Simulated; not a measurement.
A series of calculations on P

## 1. Relaxation

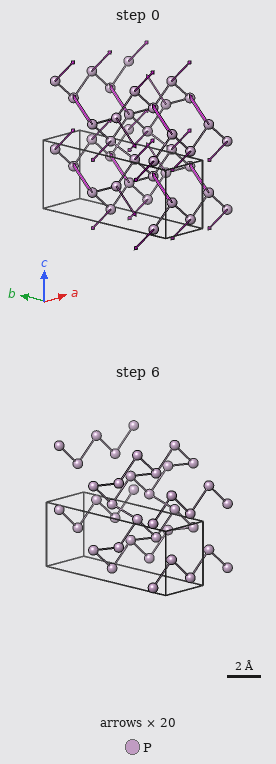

The structure of solid P (set up in Cmce) (coarse preliminary run) before (top) and after (bottom) a relaxation, at one scale. The purple arrows give the displacements (the part carried along by the change of the cell is left out), 20 times their true length.

The picture is a ball-and-stick view of the conventional cell (2 times the calculation's cell), repeated 2 × 1 × 2 with one cell outlined, seen from a free direction. Lengths and directions refer to the drawn axes.

Computed with DFT PBEsol, scalar-relativistic, plane waves, PAW. Set-up: plane-wave cutoff 420 eV; k-point mesh 6 × 6 × 4; occupations gaussian; smearing width 0.1 eV; no spin polarisation; cell and atoms relaxed; force threshold 0.05 eV/Å; at most 80 steps.

### What changed between the two?

The largest moves relative to the cell, 0.12 Å, are those of P atoms. Cell: a 3.310 → 3.353 Å (+1.3 %), b 10.500 → 10.206 Å (−2.8 %), c 4.380 → 4.115 Å (−6.0 %). Volume −7.5 %. Near-neighbour distances that change, for instance: P–P 2.169 → 2.238 Å, P–P 2.204 → 2.246 Å. Among the angles between lasting bonds that change: P–P–P 103.4° → 99.8°, P–P–P 99.5° → 97.0°. The space group stays Cmce (No. 64). After 5 accepted moves (6 points after the start) the energy has fallen by 0.147 eV per cell of the calculation. The largest force component goes from 0.82 to 0.0091 eV/Å. The pressure goes from 3.35 to −0.05 GPa. The SCF was repeated once at an unchanged geometry on a basis and grid sized afresh for the cell, which shifted the energy by 0.6 meV per cell of the calculation at most.

## 2. Relaxation

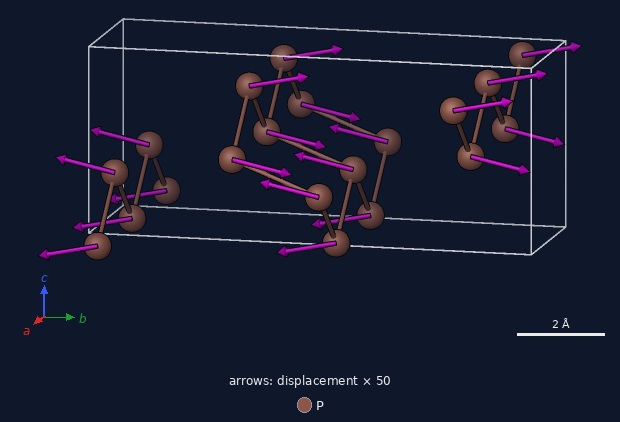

This is a relaxation of a crystal of P (set up in Cmce) (coarse preliminary run). The starting structure is drawn; purple arrows show the displacements (the part carried along by the change of the cell is left out), 50 times their true length.

A ball-and-stick model of the conventional cell (2 times the calculation's cell), repeated 2 × 1 × 1 with one cell outlined, seen slightly off an axis. Lengths and directions refer to the drawn axes.

Level of theory: DFT r2SCAN, scalar-relativistic, plane waves, PAW. (plane-wave cutoff 500 eV; k-point mesh 6 × 6 × 4; occupations gaussian; smearing width 0.1 eV; no spin polarisation; cell and atoms relaxed; force threshold 0.05 eV/Å; at most 80 steps)

Q: What happened in the run?

A: The energy falls by 25.3 meV per atom in 3 accepted moves (4 points after the start). The largest force component goes from 0.64 to 0.006 eV/Å. The pressure goes from 5.07 to −0.03 GPa. The SCF was repeated once at an unchanged geometry on a basis and grid sized afresh for the cell, which shifted the energy by 0.2 meV per atom at most. The largest moves relative to the cell, 0.029 Å, are those of P atoms. Cell: a 3.310 → 3.306 Å (−0.1 %), b 10.500 → 10.998 Å (+4.7 %), c 4.380 → 4.561 Å (+4.1 %). Volume +8.9 %. Some distances before and after: P–P 2.204 → 2.249 Å, P–P 2.169 → 2.213 Å. Among the angles between lasting bonds that change: P–P–P 99.5° → 96.6°. The space group stays Cmce (No. 64).

## 3. A change

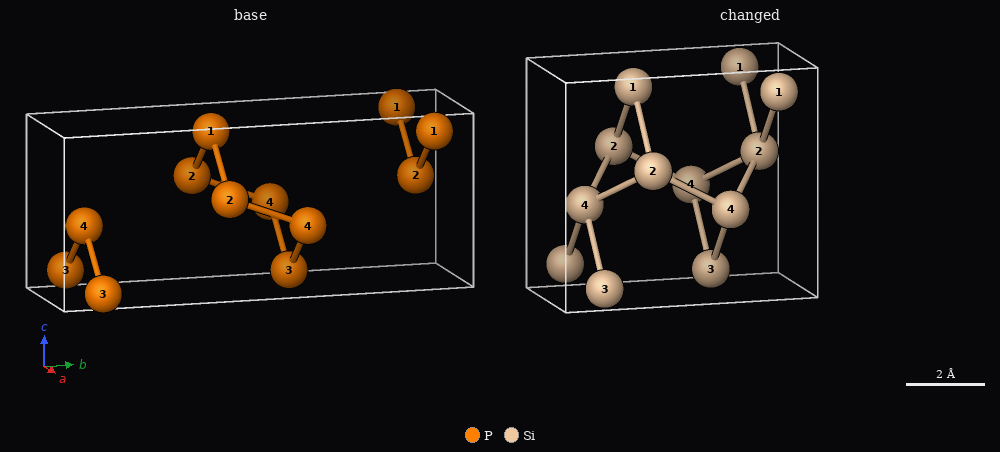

Left: crystalline P (set up in Cmce). Right: the same structure after one change, at the same scale. The picture is a ball-and-stick view of the conventional cell (2 times the calculation's cell), seen slightly off an axis. Lengths and directions refer to the drawn axes.

The calculation used DFT r2SCAN, scalar-relativistic, plane waves, PAW. Set-up: plane-wave cutoff 500 eV; occupations gaussian; no spin polarisation. The k-mesh is chosen for each cell (12×12×8, 14×14×8). Smearing widths differ between the runs.

### What was changed?

Every phosphorus atom is replaced by silicon, which gives Si. Cell and atoms are relaxed again (to zero pressure within 0.1 GPa, forces under 0.01 eV/Å).

### And its effect?

The volume per atom goes from 20.70 to 17.59 Å³. The drawn cell changes as follows: a 3.300 → 3.444 Å (+4.4 %), b 11.020 → 6.781 Å (−38.5 %), c 4.555 → 6.026 Å (+32.3 %); the volume changes by −15.0 %. The space group stays Cmce (No. 64).

Wall-clock times with 4 atoms in the input, where recorded: PBEsol cell relaxation, 10 s; r2SCAN cell relaxation (3 runs), 21 s to 2.9 min each. They ran on one thread of Intel Xeon 6975P-C (Granite Rapids) or Intel Xeon Platinum 8259CL (Skylake/Cascade Lake). Launch command: `dft run input.yaml --threads 1 --pin off --max-ram 2560MiB --backend cpu --events-out ev --progress --plain --runs-dir out`. The times give a sense of scale, and aren't a controlled comparison. The hosts were shared with other jobs. The program was a development build.
